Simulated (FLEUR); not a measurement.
**Energy of Sn along an even scaling of the cell**

System: Sn (I4/mmm, 1 atom in the cell).
Method: Kohn-Sham DFT of a periodic cell, LDA, all-electron, no spin polarisation (FLEUR MaX-R8.1 (later development tree)).

The 5 runs differ only in the geometry, by an even scaling of the cell at fixed fractional positions. The structure derives from a Materials Project entry.

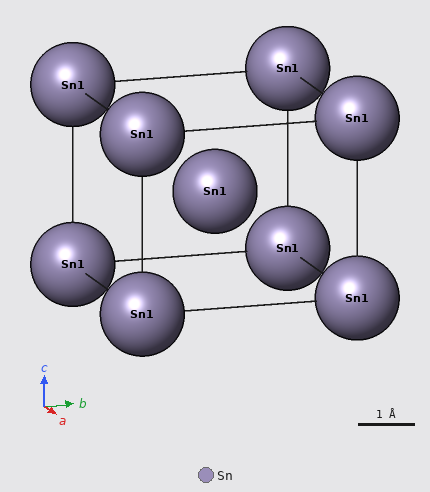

Figure 1. The structure of run 3 (spheres-only view of the cell 2 times as large as that of the calculation, set on its symmetry axes, seen slightly off an axis; atoms are numbered from 1 in the order of the input). An atom can appear more than once, as a periodic image.

### Input of run 3
```
<?xml version="1.0" encoding="UTF-8" standalone="no"?>
<fleurInput fleurInputVersion="0.39">
   <comment>
      Sn                                                                                                  
   </comment>
   <calculationSetup>
      <cutoffs Kmax="4.1" Gmax="12.7" GmaxXC="12.7" numbands="0"/>
      <scfLoop itmax="60" minDistance="0.00001" maxIterBroyd="15" imix="Anderson" alpha="0.05" precondParam="0.0" spinf="2.0" sdNocoIR="T"/>
      <coreElectrons ctail="T" frcor="F" kcrel="0" coretail_lmax="0"/>
      <xcFunctional name="vwn" relativisticCorrections="F"/>
      <magnetism jspins="1"/>
      <soc l_soc="F" theta="0.0" phi="0.0" spav="F"/>
      <expertModes spex="0" secvar="F"/>
      <geometryOptimization l_f="F" forcealpha="1.0" forcemix="BFGS" epsdisp="0.00001" epsforce="0.00001"/>
      <ldaU l_linMix="F" mixParam="0.05" spinf="1.0"/>
   </calculationSetup>
   <cell>
      <bzIntegration valenceElectrons="22.0" mode="hist" fermiSmearingEnergy="0.00183747">
         <kPointListSelection listName="default-1"/>
         <!-- k-points included here -->
         <xi:include xmlns:xi="http://www.w3.org/2001/XInclude" href="kpts.xml"> </xi:include>
      </bzIntegration>
      <!-- symmetry operations included here -->
      <xi:include xmlns:xi="http://www.w3.org/2001/XInclude" href="sym.xml"> </xi:include>
      <bulkLattice scale="1.0">
         <bravaisMatrix>
            <row-1>   -3.8346122417283861     3.8346122417283861     3.1383815390375442</row-1>
            <row-2>    3.8346122417283861    -3.8346122417283861     3.1383815390375442</row-2>
            <row-3>    3.8346122417283861     3.8346122417283861    -3.1383815390375442</row-3>
         </bravaisMatrix>
      </bulkLattice>
   </cell>
   <atomSpecies>
      <species name="Tin (Sn)" element="Sn" atomicNumber="50">
         <mtSphere radius="2.66" gridPoints="879" logIncrement="0.015"/>
         <atomicCutoffs lmax="10" lnonsphr="10"/>
         <electronConfig flipSpins="F">
            <coreConfig>(1s1/2) (2s1/2) (2p1/2) (2p3/2) (3s1/2) (3p1/2) (3p3/2) (3d3/2) (3d5/2)</coreConfig>
            <valenceConfig>(4s1/2) (4p1/2) (4p3/2) (5s1/2) (4d3/2) (4d5/2) (5p1/2) (5p3/2)</valenceConfig>
            <stateOccupation state="(5p1/2)" spinUp="0.333333" spinDown="0.333333"/>
            <stateOccupation state="(5p3/2)" spinUp="0.666667" spinDown="0.666667"/>
         </electronConfig>
         <energyParameters s="5" p="5" d="4" f="4"/>
         <lo type="SCLO" l="0" n="4" eDeriv="0"/>
         <lo type="SCLO" l="1" n="4" eDeriv="0"/>
         <lo type="SCLO" l="1" n="4" eDeriv="1"/>
         <lo type="SCLO" l="2" n="4" eDeriv="2"/>
         <lo type="SCLO" l="3" n="4" eDeriv="2"/>
      </species>
   </atomSpecies>
   <atomGroups>
      <atomGroup species="Tin (Sn)">
         <relPos label="                   1">.0000000000 .0000000000 .0000000000</relPos>
         <force calculate="T" relaxXYZ="TTT"/>
      </atomGroup>
   </atomGroups>
   <output dos="F" band="F" slice="F">
      <checks vchk="F" cdinf="F"/>
      <bandDOS minEnergy="-.5*Htr" maxEnergy="0.5*Htr" sigma="0.015" storeEVData="T"/>
      <vacuumDOS vacdos="F" integ="F" star="F" nstars="0" locx1="0.0" locy1="0.0" locx2="0.0" locy2="0.0" nstm="0" tworkf="0.0"/>
      <unfoldingBand unfoldBand="F" supercellX="1" supercellY="1" supercellZ="1"/>
      <plotting iplot="0" polar="F">
         <plot TwoD="T" vec1="  1.0  0.0  0.0" vec2="  0.0  1.0  0.0" vec3="  0.0  0.0  1.0" zero="  0.0  0.0  0.0" file="plot"/>
      </plotting>
      <chargeDensitySlicing numkpt="0" minEigenval="0.0" maxEigenval="0.0" nnne="0" pallst="F"/>
      <specialOutput eonly="F"/>
      <moessbauerParams electricFieldGradient="T" isomerShift="T" coreHyperfine="T" valenceHyperfine="T"/>
      <magneticCircularDichroism mcd="F" energyLo="-10.0" energyUp="0.0"/>
   </output>
  <!-- We include the file relax.xml here to enable relaxations (see documentation) -->
  <xi:include xmlns:xi="http://www.w3.org/2001/XInclude" href="relax.xml"> <xi:fallback/> </xi:include>
</fleurInput>
```

Lattice vectors (Å) and fractional positions of run 3:
```
  -2.029189    2.029189    1.660760
   2.029189   -2.029189    1.660760
   2.029189    2.029189   -1.660760
Sn  0.000000  0.000000  0.000000
```

Run 4 has the same physical settings and fractional positions; its lattice vectors (Å) are:
```
  -2.055892    2.055892    1.682615
   2.055892   -2.055892    1.682615
   2.055892    2.055892   -1.682615
```

### Results, with one run withheld

```tsv
run	volume per atom (Å³)	free energy per atom, from the lowest run given (meV)
1	25.712	0.00
2	26.259	2.50
3	27.353	18.15
4	28.448	?
5	28.995	62.36
```

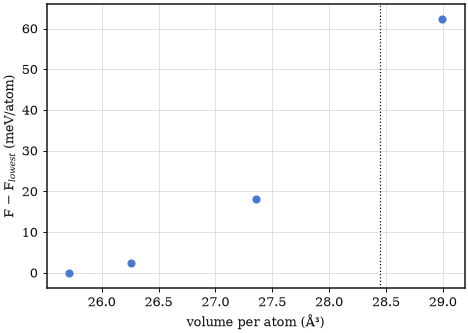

Figure 2. Free energy per atom of the runs given; the dotted line marks run 4.

What should run 4 give?

A quadratic polynomial in V^(−2/3) (the Birch–Murnaghan form), fitted to the 4 runs given, misses them by at most 0.07 meV per atom. With x = V^(−2/3) − 0.11102 Å⁻², it reads F = 12.263 − 6090.9 x + 7.5015e+05 x² (meV per atom). At run 4 it gives 45.21 meV per atom, and the run itself gives 45.29. The fit has no minimum inside this range.

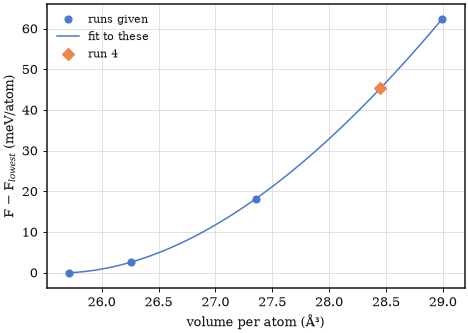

Figure 3. The fit and the withheld run.

### Output (run 4)
```
Welcome to FLEUR        (www.flapw.de)
      MaX-Release 8.1          (www.max-centre.eu)

 ========== k-point set info ==========
 Selected k-point list: default-1
 k-point list type: mesh
 10 x 10 x 10
 Number of k points: 102

 ------------Calculation Setup---------------------------
 Number of MPI-tasks      :            1
 Number of PE/node        :            1
 Number of OMP-threads    :            1
 Most efficient MPI parallelization for:
           1           2           3           6          17          34          51         102
 Additional eigenvalue parallelization possible
 Number of basis functions:          273
 Approximate size of matrices (H+S) per k-point:         0.001 GB
 --------------------------------------------------------

 Iteration:     1   Distance:       4.23424209 me/bohr^3

 Iteration:     2   Distance:       3.94894463 me/bohr^3

 Iteration:     3   Distance:       1.39379062 me/bohr^3

 Iteration:     4   Distance:       0.11634076 me/bohr^3

 Iteration:     5   Distance:       0.10338424 me/bohr^3

 Iteration:     6   Distance:       0.01128619 me/bohr^3

 Iteration:     7   Distance:       0.00153853 me/bohr^3

 Iteration:     8   Distance:       0.00122806 me/bohr^3

 Iteration:     9   Distance:       0.00003556 me/bohr^3

 Iteration:    10   Distance:       0.00004186 me/bohr^3

 Iteration:    11   Distance:       0.00000661 me/bohr^3

 ********************************************************************
 Run finished successfully
 Stop message:
   all done
 ********************************************************************
```

Wall time of the runs: LDA equation of state (4 runs), 13 to 16 s each; LDA band structure, 15 s. They ran on one thread of AMD EPYC 9R45 (Zen 5). Launch command of the longest: `inpgen -f crystal.txt -profile fastHighL; fleur_MPI`. The times give a sense of scale, and aren't a controlled comparison. The hosts were shared, so the times are rough.
